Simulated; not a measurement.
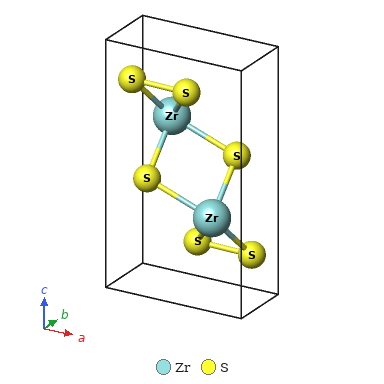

System: ZrS₃, space group P2_1/m (No. 11). The picture shows the cell.

Starting cell:
```
CELL_PARAMETERS angstrom
5.15187 0.00000 0.00595
0.00000 3.63789 0.00000
-1.17120 0.00000 8.93292
ATOMIC_POSITIONS crystal
Zr 0.28472 0.75000 0.65460
Zr 0.71528 0.25000 0.34540
S 0.87367 0.75000 0.16840
S 0.12633 0.25000 0.83160
S 0.23743 0.25000 0.44551
S 0.76257 0.75000 0.55449
S 0.52719 0.25000 0.82840
S 0.47281 0.75000 0.17160
```

Calculation: Born effective charges by linear response at the zone centre, in units of the proton charge, Cartesian axes of the given cell; DFT, r2SCAN, plane waves, PAW. Level: r2SCAN, no spin polarisation.

periodic directions 3; potentials PAW; wave cutoff 500 eV; k mesh 4×6×2.

Describe the result: the mean Born effective charge of each atom. The cases: Zr 1; Zr 2; S 1; S 2; S 3; S 4; S 5; S 6.

Zr 1 and Zr 2 share the largest size, 3.55 e, and the charges add up to 0.00 e. Zr 1 and Zr 2 are equally anisotropic; for Zr 1: its diagonal components run from 2.14 to 5.68 e. The Born charge xx, in e, is 2.830 for Zr 1, 2.830 for Zr 2, −0.214 for S 1, −0.214 for S 2, −2.230 for S 3, −2.230 for S 4, −0.386 for S 5 and −0.386 for S 6. The Born charge zz, in e, is 2.139 for Zr 1, 2.139 for Zr 2, −0.510 for S 1, −0.510 for S 2, −1.115 for S 3, −1.115 for S 4, −0.514 for S 5 and −0.514 for S 6.

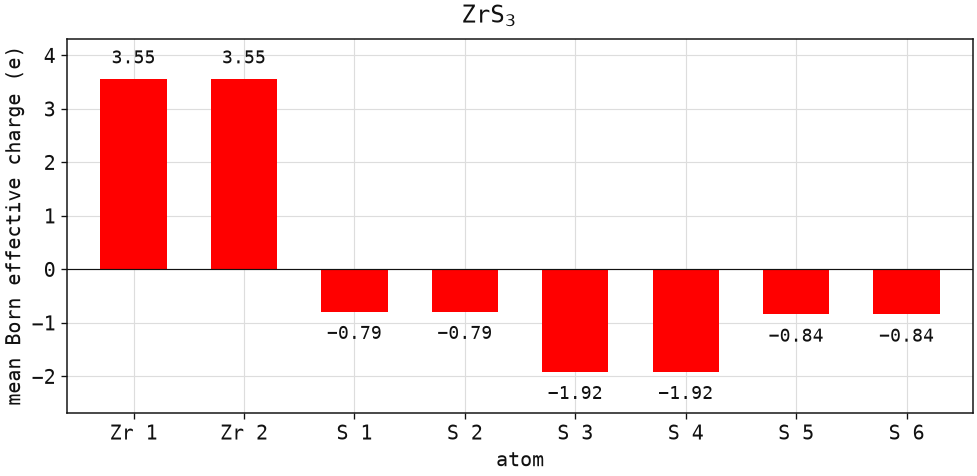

Cost: the run behind this (8 atoms in its input) needed 4.2 min of wall time on 4 threads of Arm Neoverse V1, with a peak memory of 2.4 GiB. The command was `dft run input.yaml --threads 4 --pin off --max-ram 5529MiB --backend cpu --events-out ev --progress --plain --runs-dir out`. The host was shared with other jobs. The program was a development build.
